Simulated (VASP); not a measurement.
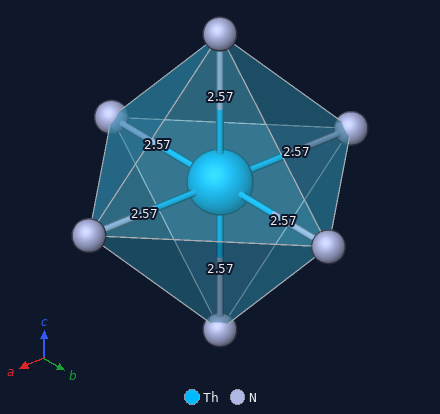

The ThN6 unit about Th in ThN. Origin: an entry of the Crystallography Open Database, as set up for an electronic-structure calculation.

ThN, space group Fm-3m (No. 225), a = 5.144 Å, b = 5.144 Å, c = 5.144 Å, α = 90.00°, β = 90.00°, γ = 90.00°

| site | Wyckoff | x | y | z |
| --- | --- | --- | --- | --- |
| Th | 4a | 0.0000 | 0.0000 | 0.0000 |
| N | 4b | 0.5000 | 0.0000 | 0.0000 |

Compute the usual distortion measures of this polyhedron.

Answer. It is closest to the octahedron.

```tsv
measure	value
mean bond length	2.572 Å
bond-length distortion index (Baur)	0.000
effective coordination number (Hoppe)	6.00
shape measure against the octahedron	0.00
shape measure against the trigonal prism	16.74
centre off the ligands' centroid by	0.00 Å
polyhedral volume	22.69 Å³
quadratic elongation	1.000
bond-angle variance	0.0 deg²
```

The PBE single point behind this (2 atoms in its input) needed 18 s (wall time) on one MPI rank of Intel Xeon Platinum 8559C (Emerald Rapids). Command: `mpirun -np 1 vasp_std > vasp.out`. The host was shared, so the time is rough.
